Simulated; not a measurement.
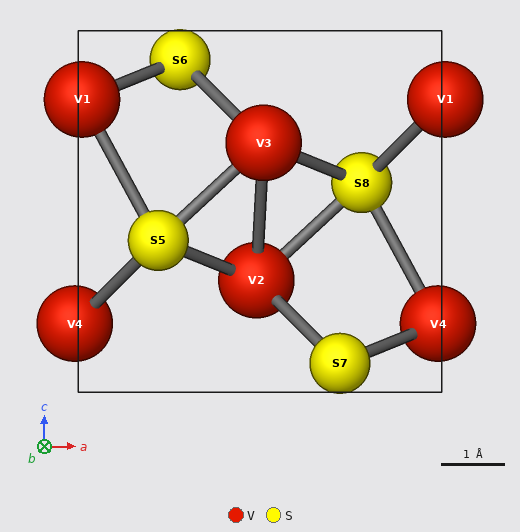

**Figure 1.** The structure (ball-and-stick view of the cell of the calculation, along the b axis; atoms are numbered from 1 in the order of the input).

## Run report: VS, single-point calculation (part 1 of 2)

The run: single-point calculation of VS (Pnma, 8 atoms in the cell). Method and program: DFT PBE+U, scalar-relativistic, plane waves, PAW, Ueff = 8 eV on V atom 1 d; Ueff = 8 eV on V atom 2 d; Ueff = 8 eV on V atom 3 d; Ueff = 8 eV on V atom 4 d, spin-polarised.

The structure derives from an entry of the Crystallography Open Database. It belongs to a series of runs on one base structure; here: random orbitals: random, high filling. Figures and captions count atoms from 1; the log counts them from 0 in places.

### The input
```yaml
crystal:
  lattice:
    - [5.85399982, 0.0, 0.0]
    - [0.0, 3.3099999, 0.0]
    - [0.0, 0.0, 5.82499982]
  atoms:
    - { symbol: V, position: [0.01, 0.25, 0.81], spin: 3.0 }
    - { symbol: V, position: [0.49, 0.75, 0.31], spin: -3.0 }
    - { symbol: V, position: [0.51, 0.25, 0.69], spin: -3.0 }
    - { symbol: V, position: [0.99, 0.75, 0.19], spin: 3.0 }
    - { symbol: S, position: [0.22, 0.25, 0.42] }
    - { symbol: S, position: [0.28, 0.75, 0.92] }
    - { symbol: S, position: [0.72, 0.25, 0.08] }
    - { symbol: S, position: [0.78, 0.75, 0.58] }
basis:
  ecutwfc: 420
  ecutrho_ratio: 4
kpoints:
  mp_grid: { grid: [3, 6, 3] }
hamiltonian:
  xc: pbe
  hubbard:
    sites:
      - { site: 0, l: d, u_eff: 8.0, starting_ns: [{ spin: up, occupation_matrix: s0up }, { spin: down, occupation_matrix: s0down }] }
      - { site: 1, l: d, u_eff: 8.0, starting_ns: [{ spin: up, occupation_matrix: s1up }, { spin: down, occupation_matrix: s1down }] }
      - { site: 2, l: d, u_eff: 8.0, starting_ns: [{ spin: up, occupation_matrix: s2up }, { spin: down, occupation_matrix: s2down }] }
      - { site: 3, l: d, u_eff: 8.0, starting_ns: [{ spin: up, occupation_matrix: s3up }, { spin: down, occupation_matrix: s3down }] }
    occupation_matrices:
      s0up:
        matrix:
          - [0.91834, -0.07313, -0.1285, 0.09896, 0.12148]
          - [-0.07313, 0.79545, -0.15702, 0.32454, 0.00523]
          - [-0.1285, -0.15702, 0.6417, 0.18157, 0.36052]
          - [0.09896, 0.32454, 0.18157, 0.30147, 0.20021]
          - [0.12148, 0.00523, 0.36052, 0.20021, 0.29305]
      s0down:
        matrix:
          - [0.02, 0.0, 0.0, 0.0, 0.0]
          - [0.0, 0.02, 0.0, 0.0, 0.0]
          - [0.0, 0.0, 0.02, 0.0, 0.0]
          - [0.0, 0.0, 0.0, 0.02, 0.0]
          - [0.0, 0.0, 0.0, 0.0, 0.02]
      s1up:
        matrix:
          - [0.02, 0.0, 0.0, 0.0, 0.0]
          - [0.0, 0.02, 0.0, 0.0, 0.0]
          - [0.0, 0.0, 0.02, 0.0, 0.0]
          - [0.0, 0.0, 0.0, 0.02, 0.0]
          - [0.0, 0.0, 0.0, 0.0, 0.02]
      s1down:
        matrix:
          - [0.66597, -0.01954, -0.36432, 0.14212, 0.20757]
          - [-0.01954, 0.83661, 0.05542, -0.18114, 0.26956]
          - [-0.36432, 0.05542, 0.48639, 0.28383, 0.09585]
          - [0.14212, -0.18114, 0.28383, 0.62957, 0.27193]
          - [0.20757, 0.26956, 0.09585, 0.27193, 0.33147]
      s2up:
        matrix:
          - [0.02, 0.0, 0.0, 0.0, 0.0]
          - [0.0, 0.02, 0.0, 0.0, 0.0]
          - [0.0, 0.0, 0.02, 0.0, 0.0]
          - [0.0, 0.0, 0.0, 0.02, 0.0]
          - [0.0, 0.0, 0.0, 0.0, 0.02]
      s2down:
        matrix:
          - [0.05118, 0.13419, 0.06132, 0.07288, -0.03963]
          - [0.13419, 0.90734, -0.11747, 0.08784, -0.12682]
          - [0.06132, -0.11747, 0.69249, 0.24329, -0.33147]
          - [0.07288, 0.08784, 0.24329, 0.73899, 0.30639]
          - [-0.03963, -0.12682, -0.33147, 0.30639, 0.56]
      s3up:
        matrix:
          - [0.9258, 0.09946, -0.117, -0.0884, -0.09297]
          - [0.09946, 0.74346, 0.22444, 0.22379, 0.23141]
          - [-0.117, 0.22444, 0.11561, 0.11533, 0.06575]
          - [-0.0884, 0.22379, 0.11533, 0.56921, -0.3859]
          - [-0.09297, 0.23141, 0.06575, -0.3859, 0.59593]
      s3down:
        matrix:
          - [0.02, 0.0, 0.0, 0.0, 0.0]
          - [0.0, 0.02, 0.0, 0.0, 0.0]
          - [0.0, 0.0, 0.02, 0.0, 0.0]
          - [0.0, 0.0, 0.0, 0.02, 0.0]
          - [0.0, 0.0, 0.0, 0.0, 0.02]
    ns_hold: { iters: 5 }
scf:
  occupations: { method: gaussian, width: 0.05 }
  lower_state_search: "off"
  max_iter: 150
output:
  forces: true
  stress: true
  eigenvalues: true
  populations: true
  hubbard:
    sites:
      - { site: 0, l: d }
      - { site: 1, l: d }
      - { site: 2, l: d }
      - { site: 3, l: d }
  write_density: true
  write_potential: true
  elf: true
  volumetric_format: npy
magnetization:
  spin_polarized: true
```

Launched with:
```bash
dft run input.yaml --threads 4 --pin off --max-ram 6144MiB --backend cpu --events-out ev --progress --plain --runs-dir out
```

### Log
```
Warning: crystal.symmetry: narrowed to the stabiliser of the occupation matrices — unitary ops 4 → 1, anti-unitary 4 → 0; lowered by the specified shells (site 0, l: d), (site 1, l: d), (site 2, l: d), (site 3, l: d); largest admitted image defect 4.4e-16, smallest excluded 6.1e-1 — at a splitting's scale: the group the occupation matrices' own texture admits
V: projections on atomic orbitals take those of the free atom [Ne] 3s2 3p6 3d3 4s2, of charge +0.00 (hamiltonian.pseudopotentials.projection_atoms); the dataset's partial waves leave at most 5.8e-7 of an orbital's norm unspanned inside its sphere
S: projections on atomic orbitals take those of the free atom [Ne] 3s2 3p4, of charge +0.00 (hamiltonian.pseudopotentials.projection_atoms); the dataset's partial waves leave at most 1.6e-7 of an orbital's norm unspanned inside its sphere
Engine: dft, aarch64-unknown-linux-gnu
Pseudopotentials: kind: paw
Pseudopotential: V, paw, valence charge 13, recommended cutoff 420 eV (normal), V.paw
Pseudopotential: S, paw, valence charge 6, recommended cutoff 420 eV (normal), S.paw
Functional definition: PBE
  parameter kappa = 0.804
  parameter beta = 0.06672455060314922
  exchange = pbe_x(kappa = kappa, mu = beta*pi^2/3)
  correlation = pbe_c(beta = beta)
Crystal: 8 atoms, lattice volume = 112.870 Å³
Basis set: ecut = 420 eV, 2231 PW (Γ), exchange–correlation on 80×48×80 points (8 copies of the dense FFT grid, shifted against one another)
Bands: 53, of which v1, the nominal top of the filled ones, is band 38 counted from 1 (37 counted from 0)
Symmetry: 1 space group operations
k-points: 28 of 54 (time reversal used)
Non-local potential: V, projectors of the file, l = 0: 3, l = 1: 2, l = 2: 3, l = 3: 1
Non-local potential: S, projectors of the file, l = 0: 2, l = 1: 2, l = 2: 2
PAW form: soft (Blöchl's): semilocal exchange-correlation on the pseudo side does not see the compensation charge
PAW one-centre angular grid: V, 590 points (default); XC on 64 Gauss nodes
PAW one-centre angular grid: S, 110 points (default); XC on 64 Gauss nodes
Initial density: superposition of atomic densities (chi_scale 0.1, normalization cell, long waves kept (reshape's long-wave potential 0.00 eV rms))
Starting moments: Σ|m| = 12 μB on 4 of 8 sites
Initial wavefunctions: pseudopotential atomic-orbital guess
Functional: x = pbe(κ = 0.804, μ = 0.2195149727645171), c = pbe(β = 0.06672455060314922)
SCF iter   1: F=—  HF=-15239.678270 eV  |F-HF|=—  |Δ(HF+E_count)|=         —  Δρ=6.38e-2 (↑6.38e-2 ↓5.81e-2)  dr2=5.83e0  dr2_m=1.75e0  M=0.000 μB ∫|m|=11.382 μB  β_m=0.30  ethr=3.10e-3  ⟨swp⟩=6.0  Hψ=11423  notcnv=0  defer=37
preconditioner: auto → Resta (q_TF=auto, 2.554 Å⁻¹)  ε∞=6.2  [insulator: Δε(μ)=0.878 eV  Ē_g=10.163 eV  σ=0.050 eV  W_gap=1.00  n_scr=38 (ndim 8)  ℏωp=23.2 eV  f_vac=0.000  D(μ)=0.00/eV (n_scr^D=0)  ε∞_Penn≈6.2]
spin=Collinear: Resta preconditioning applied to the charge; magnetization (m = ρ↑ − ρ↓) channel mixes plain (no charge-response kernel on spin).
SCF iter   2: F=—  HF=-15239.561682 eV  |F-HF|=—  |Δ(HF+E_count)|=   1.17e-1  Δρ=4.52e-2 (↑4.52e-2 ↓4.16e-2)  dr2=2.45e0  dr2_m=1.04e0  M=0.000 μB ∫|m|=11.324 μB  β_m=0.30  ethr=3.10e-3  ⟨swp⟩=2.8  Hψ=5413  notcnv=0  defer=466
SCF iter   3: F=—  HF=-15239.379190 eV  |F-HF|=—  |Δ(HF+E_count)|=   1.82e-1  Δρ=2.66e-2 (↑2.66e-2 ↓2.63e-2)  dr2=2.25e-1  dr2_m=6.39e-1  M=0.000 μB ∫|m|=11.245 μB  β_m=0.30  ethr=3.10e-3  ⟨swp⟩=3.0  Hψ=4995  notcnv=0  defer=465
SCF iter   4: F=—  HF=-15239.680588 eV  |F-HF|=—  |Δ(HF+E_count)|=   3.01e-1  Δρ=1.79e-2 (↑1.74e-2 ↓1.79e-2)  dr2=2.14e-2  dr2_m=3.14e-1  M=0.000 μB ∫|m|=11.275 μB  β_m=1.00  ethr=2.96e-4  ⟨swp⟩=2.2  Hψ=5308  notcnv=0  defer=480
SCF iter   5: F=—  HF=-15240.021334 eV  |F-HF|=—  |Δ(HF+E_count)|=   3.41e-1  Δρ=2.38e-3 (↑2.31e-3 ↓2.38e-3)  dr2=7.06e-3  dr2_m=2.59e-3  M=0.000 μB ∫|m|=11.352 μB  β_m=1.00  ethr=2.81e-5  ⟨swp⟩=2.8  Hψ=5253  notcnv=0  defer=484
SCF iter   6: F=—  HF=-15240.056787 eV  |F-HF|=—  |Δ(HF+E_count)|=   3.55e-2  Δρ=7.62e-4 (↑7.62e-4 ↓7.26e-4)  dr2=1.21e-3  dr2_m=4.57e-5  M=0.000 μB ∫|m|=11.363 μB  β_m=1.00  ethr=9.29e-6  ⟨swp⟩=2.0  Hψ=4750  notcnv=0  defer=486
Mixer restart at iter 6: flushing history
SCF iter   7: F=—  HF=-15240.575351 eV  |F-HF|=—  |Δ(HF+E_count)|=         —  Δρ=2.35e-3 (↑2.35e-3 ↓2.03e-3)  dr2=1.07e-2  dr2_m=2.08e-3  M=0.000 μB ∫|m|=11.371 μB  β_m=0.30  ethr=1.59e-6  ⟨swp⟩=3.2  Hψ=6148  notcnv=0  defer=486
Mixer restart at iter 7: flushing history
spin-set hold released at iteration 7 (site moments contracting): the magnetisation degrees of freedom join the quasi-Newton model from the next iteration; the mixer history was flushed
SCF iter   8: F=—  HF=-15240.935161 eV  |F-HF|=—  |Δ(HF+E_count)|=   3.60e-1  Δρ=3.96e-3 (↑3.96e-3 ↓3.32e-3)  dr2=2.51e-2  dr2_m=6.11e-3  M=0.000 μB ∫|m|=11.383 μB  β_m=0.49  ethr=1.59e-6  ⟨swp⟩=3.0  Hψ=5936  notcnv=0  defer=486
SCF iter   9: F=—  HF=-15241.824431 eV  |F-HF|=—  |Δ(HF+E_count)|=   8.89e-1  Δρ=7.06e-3 (↑7.06e-3 ↓5.59e-3)  dr2=3.25e-2  dr2_m=2.15e-2  M=0.000 μB ∫|m|=11.442 μB  β_m=0.82  ethr=1.59e-6  ⟨swp⟩=4.1  Hψ=7723  notcnv=0  defer=486
SCF iter  10: F=—  HF=-15242.453709 eV  |F-HF|=—  |Δ(HF+E_count)|=   6.29e-1  Δρ=7.41e-3 (↑7.41e-3 ↓5.38e-3)  dr2=3.23e-2  dr2_m=2.22e-2  M=0.000 μB ∫|m|=11.526 μB  β_m=0.91  ethr=1.59e-6  ⟨swp⟩=3.2  Hψ=6995  notcnv=0  defer=509
SCF iter  11: F=—  HF=-15243.117978 eV  |F-HF|=—  |Δ(HF+E_count)|=   6.64e-1  Δρ=7.02e-3 (↑7.02e-3 ↓4.73e-3)  dr2=2.39e-2  dr2_m=1.87e-2  M=0.000 μB ∫|m|=11.593 μB  β_m=0.94  ethr=1.59e-6  ⟨swp⟩=4.1  Hψ=7455  notcnv=0  defer=510
SCF iter  12: F=—  HF=-15243.756154 eV  |F-HF|=—  |Δ(HF+E_count)|=   6.38e-1  Δρ=6.81e-3 (↑6.81e-3 ↓4.45e-3)  dr2=2.56e-2  dr2_m=1.73e-2  M=0.000 μB ∫|m|=11.674 μB  β_m=0.18  ethr=1.59e-6  ⟨swp⟩=3.6  Hψ=7555  notcnv=0  defer=514
SCF iter  13: F=—  HF=-15243.959647 eV  |F-HF|=—  |Δ(HF+E_count)|=   2.03e-1  Δρ=7.26e-3 (↑7.26e-3 ↓4.78e-3)  dr2=3.16e-2  dr2_m=1.98e-2  M=0.000 μB ∫|m|=11.726 μB  β_m=0.99  ethr=1.59e-6  ⟨swp⟩=3.2  Hψ=6460  notcnv=0  defer=533
SCF iter  14: F=—  HF=-15244.408915 eV  |F-HF|=—  |Δ(HF+E_count)|=   4.49e-1  Δρ=7.47e-3 (↑7.47e-3 ↓5.65e-3)  dr2=4.71e-2  dr2_m=2.19e-2  M=0.000 μB ∫|m|=11.783 μB  β_m=0.63  ethr=1.59e-6  ⟨swp⟩=4.0  Hψ=7264  notcnv=0  defer=543
SCF iter  15: F=—  HF=-15244.900528 eV  |F-HF|=—  |Δ(HF+E_count)|=   4.92e-1  Δρ=5.62e-3 (↑5.19e-3 ↓5.62e-3)  dr2=2.12e-2  dr2_m=1.54e-2  M=0.000 μB ∫|m|=11.797 μB  β_m=1.00  ethr=1.59e-6  ⟨swp⟩=4.1  Hψ=7685  notcnv=0  defer=544
SCF iter  16: F=—  HF=-15244.731269 eV  |F-HF|=—  |Δ(HF+E_count)|=   1.69e-1  Δρ=7.29e-3 (↑7.29e-3 ↓5.15e-3)  dr2=3.61e-2  dr2_m=2.06e-2  M=0.000 μB ∫|m|=11.820 μB  β_m=0.14  ethr=1.59e-6  ⟨swp⟩=3.1  Hψ=6271  notcnv=0  defer=546
SCF iter  17: F=—  HF=-15244.875048 eV  |F-HF|=—  |Δ(HF+E_count)|=   1.44e-1  Δρ=8.36e-3 (↑8.36e-3 ↓5.65e-3)  dr2=4.53e-2  dr2_m=2.74e-2  M=0.000 μB ∫|m|=11.862 μB  β_m=0.60  ethr=1.59e-6  ⟨swp⟩=3.8  Hψ=6851  notcnv=0  defer=552
SCF iter  18: F=—  HF=-15245.427191 eV  |F-HF|=—  |Δ(HF+E_count)|=   5.52e-1  Δρ=4.63e-3 (↑4.63e-3 ↓3.62e-3)  dr2=1.59e-2  dr2_m=8.54e-3  M=0.000 μB ∫|m|=11.755 μB  β_m=0.97  ethr=1.59e-6  ⟨swp⟩=4.3  Hψ=8914  notcnv=0  defer=518
SCF iter  19: F=—  HF=-15245.477500 eV  |F-HF|=—  |Δ(HF+E_count)|=   5.03e-2  Δρ=2.89e-3 (↑2.60e-3 ↓2.89e-3)  dr2=8.44e-3  dr2_m=3.60e-3  M=0.000 μB ∫|m|=11.772 μB  β_m=0.93  ethr=1.59e-6  ⟨swp⟩=3.2  Hψ=6738  notcnv=0  defer=513
SCF iter  20: F=—  HF=-15245.633977 eV  |F-HF|=—  |Δ(HF+E_count)|=   1.56e-1  Δρ=4.49e-3 (↑4.49e-3 ↓3.49e-3)  dr2=1.25e-2  dr2_m=8.28e-3  M=0.000 μB ∫|m|=11.771 μB  β_m=0.99  ethr=1.59e-6  ⟨swp⟩=4.8  Hψ=8719  notcnv=0  defer=512
SCF iter  21: F=—  HF=-15245.780134 eV  |F-HF|=—  |Δ(HF+E_count)|=   1.46e-1  Δρ=3.03e-3 (↑3.03e-3 ↓2.48e-3)  dr2=9.58e-3  dr2_m=3.80e-3  M=0.000 μB ∫|m|=11.789 μB  β_m=1.00  ethr=1.59e-6  ⟨swp⟩=3.3  Hψ=6640  notcnv=0  defer=506
SCF iter  22: F=—  HF=-15245.868771 eV  |F-HF|=—  |Δ(HF+E_count)|=   8.86e-2  Δρ=2.10e-3 (↑2.05e-3 ↓2.10e-3)  dr2=4.94e-3  dr2_m=1.79e-3  M=0.000 μB ∫|m|=11.813 μB  β_m=1.00  ethr=1.59e-6  ⟨swp⟩=4.1  Hψ=7009  notcnv=0  defer=503
SCF iter  23: F=—  HF=-15245.911060 eV  |F-HF|=—  |Δ(HF+E_count)|=   4.23e-2  Δρ=1.20e-3 (↑7.96e-4 ↓1.20e-3)  dr2=1.06e-3  dr2_m=4.96e-4  M=0.000 μB ∫|m|=11.825 μB  β_m=1.00  ethr=1.59e-6  ⟨swp⟩=3.6  Hψ=6424  notcnv=0  defer=503
SCF iter  24: F=—  HF=-15245.924913 eV  |F-HF|=—  |Δ(HF+E_count)|=   1.39e-2  Δρ=1.03e-3 (↑7.70e-4 ↓1.03e-3)  dr2=1.26e-3  dr2_m=3.88e-4  M=0.000 μB ∫|m|=11.851 μB  β_m=0.46  ethr=1.39e-6  ⟨swp⟩=3.4  Hψ=6237  notcnv=0  defer=503
SCF iter  25: F=—  HF=-15245.932416 eV  |F-HF|=—  |Δ(HF+E_count)|=   7.50e-3  Δρ=7.02e-4 (↑3.11e-4 ↓7.02e-4)  dr2=3.05e-4  dr2_m=1.50e-4  M=0.000 μB ∫|m|=11.838 μB  β_m=0.73  ethr=1.39e-6  ⟨swp⟩=3.1  Hψ=5866  notcnv=0  defer=500
SCF iter  26: F=—  HF=-15245.935958 eV  |F-HF|=—  |Δ(HF+E_count)|=   3.54e-3  Δρ=2.89e-4 (↑2.89e-4 ↓2.26e-4)  dr2=9.82e-5  dr2_m=2.89e-5  M=0.000 μB ∫|m|=11.844 μB  β_m=0.79  ethr=4.01e-7  ⟨swp⟩=2.9  Hψ=5273  notcnv=0  defer=500
SCF iter  27: F=—  HF=-15245.936243 eV  |F-HF|=—  |Δ(HF+E_count)|=   2.85e-4  Δρ=2.86e-4 (↑1.49e-4 ↓2.86e-4)  dr2=5.78e-5  dr2_m=2.61e-5  M=0.000 μB ∫|m|=11.846 μB  β_m=0.90  ethr=1.29e-7  ⟨swp⟩=2.7  Hψ=5074  notcnv=0  defer=502
SCF iter  28: F=—  HF=-15245.936766 eV  |F-HF|=—  |Δ(HF+E_count)|=   5.23e-4  Δρ=1.80e-4 (↑1.66e-4 ↓1.80e-4)  dr2=5.23e-5  dr2_m=1.11e-5  M=0.000 μB ∫|m|=11.845 μB  β_m=0.95  ethr=7.60e-8  ⟨swp⟩=2.9  Hψ=5014  notcnv=0  defer=502
SCF iter  29: F=—  HF=-15245.937053 eV  |F-HF|=—  |Δ(HF+E_count)|=   2.86e-4  Δρ=1.21e-4 (↑1.05e-4 ↓1.21e-4)  dr2=2.57e-5  dr2_m=4.48e-6  M=0.000 μB ∫|m|=11.844 μB  β_m=0.93  ethr=6.89e-8  ⟨swp⟩=3.0  Hψ=5128  notcnv=0  defer=502
SCF iter  30: F=—  HF=-15245.937209 eV  |F-HF|=—  |Δ(HF+E_count)|=   1.57e-4  Δρ=6.99e-5 (↑4.71e-5 ↓6.99e-5)  dr2=7.08e-6  dr2_m=1.41e-6  M=0.000 μB ∫|m|=11.843 μB  β_m=0.95  ethr=3.38e-8  ⟨swp⟩=3.0  Hψ=5388  notcnv=0  defer=502
SCF iter  31: F=—  HF=-15245.937247 eV  |F-HF|=—  |Δ(HF+E_count)|=   3.76e-5  Δρ=4.03e-5 (↑3.47e-5 ↓4.03e-5)  dr2=2.51e-6  dr2_m=5.93e-7  M=0.000 μB ∫|m|=11.843 μB  β_m=0.97  ethr=9.32e-9  ⟨swp⟩=3.0  Hψ=5458  notcnv=0  defer=502
SCF iter  32: F=—  HF=-15245.937262 eV  |F-HF|=—  |Δ(HF+E_count)|=   1.55e-5  Δρ=3.27e-5 (↑3.27e-5 ↓3.17e-5)  dr2=2.13e-6  dr2_m=4.09e-7  M=0.000 μB ∫|m|=11.843 μB  β_m=0.99  ethr=3.30e-9  ⟨swp⟩=2.9  Hψ=5110  notcnv=0  defer=502
SCF iter  33: F=—  HF=-15245.937270 eV  |F-HF|=—  |Δ(HF+E_count)|=   8.11e-6  Δρ=3.49e-5 (↑3.49e-5 ↓1.85e-5)  dr2=1.79e-6  dr2_m=2.64e-7  M=0.000 μB ∫|m|=11.843 μB  β_m=0.95  ethr=2.81e-9  ⟨swp⟩=3.0  Hψ=5087  notcnv=0  defer=502
SCF iter  34: F=—  HF=-15245.937277 eV  |F-HF|=—  |Δ(HF+E_count)|=   6.59e-6  Δρ=1.18e-5 (↑1.18e-5 ↓9.50e-6)  dr2=2.52e-7  dr2_m=3.57e-8  M=0.000 μB ∫|m|=11.843 μB  β_m=0.92  ethr=2.35e-9  ⟨swp⟩=3.0  Hψ=5146  notcnv=0  defer=502
SCF iter  35: F=-15245.937278 eV  HF=-15245.937278 eV  |F-HF|=3.20e-8  |Δ(HF+E_count)|=   8.88e-7  Δρ=3.35e-6 (↑3.26e-6 ↓3.35e-6)  dr2=1.78e-8  dr2_m=4.70e-9  M=0.000 μB ∫|m|=11.843 μB  ethr=1.32e-10  ⟨swp⟩=15.1  Hψ=22911  notcnv=0
WARN: hamiltonian.hubbard: on 4 of 8 specified blocks the occupation matrix of this SCF's result fails the test of the specified filling. At site 0 ↑ (sites count from 0 in the list of atoms of the cell that this SCF solves) the least filled combination of the orbitals specified full has occupation 0.189, and the fullest combination of the orbitals specified empty has occupation 0.953; the filling counts as kept where the first is at least 0.75 and exceeds the second by more than 0.25. The same holds at site 1 ↓, site 2 ↓, site 3 ↑. The state of this SCF's result may not hold the specified filling, though these bounds can also misjudge a state that does. This warning does not say which state is lower in energy, or whether the specified filling is a self-consistent state at all; see hamiltonian.hubbard.sites[].starting_ns, Limitations, and scf.initial_density.shell_occupations in the input reference
SCF 1 converged in 35 iterations: F = -15245.937278 eV  dr2 = 1.78e-8
  greatest PAW one-centre occupation: 1.000 electrons in one spin orbital (limit 2), on the V atom at site 0 (counted from 0), in its partial waves of l = 1
```

Run time: the run behind this (8 atoms in its input) took 72 s of wall time on 4 threads of Arm Neoverse N1, with a peak memory of 0.63 GiB. The host was shared with other jobs. The program was a development build.
